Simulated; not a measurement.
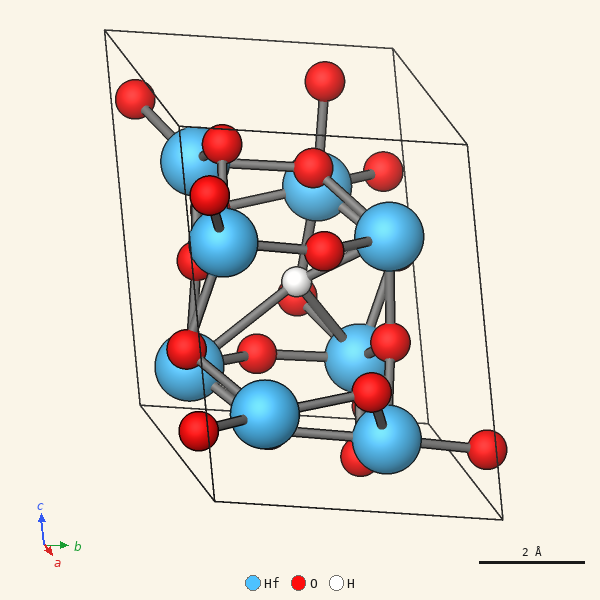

View slightly off an axis, drawn as a ball-and-stick model. The edges of the supercell are marked. The host is HfO2, in a cell of 24 sites, and the cell is neutral.

What imperfection does the supercell contain?

An interstitial hydrogen atom. It is bonded to three Hf at about 2.1 to 2.7 Å. Some metal-metal contacts may not be counted.

The numbers come from DFT PBE, scalar-relativistic, plane waves, PAW, using plane waves up to 420 eV, a 2×2×2 mesh of k-points, Gaussian smearing of 0.02 eV, collinear spins.

Does the defect leave unpaired spin?

Yes, a net moment of 1.0 μB per cell in this solution.

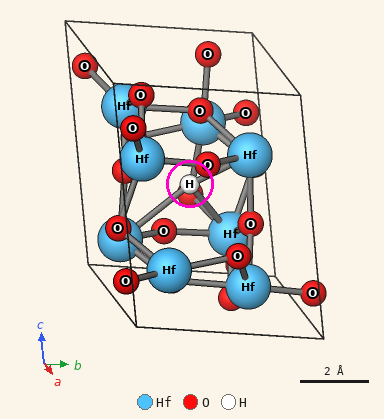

The same cell with a ring at the defect's site.

The atoms were relaxed in the host's cell with the program, DFT PBE, scalar-relativistic, plane waves, PAW.

The PBE relaxation behind this (25 atoms in its input) took 1.8 min (wall time) on 8 threads of Arm Neoverse V2, with a peak memory of 2.1 GiB. The machine was shared with other jobs. The program was a development build.
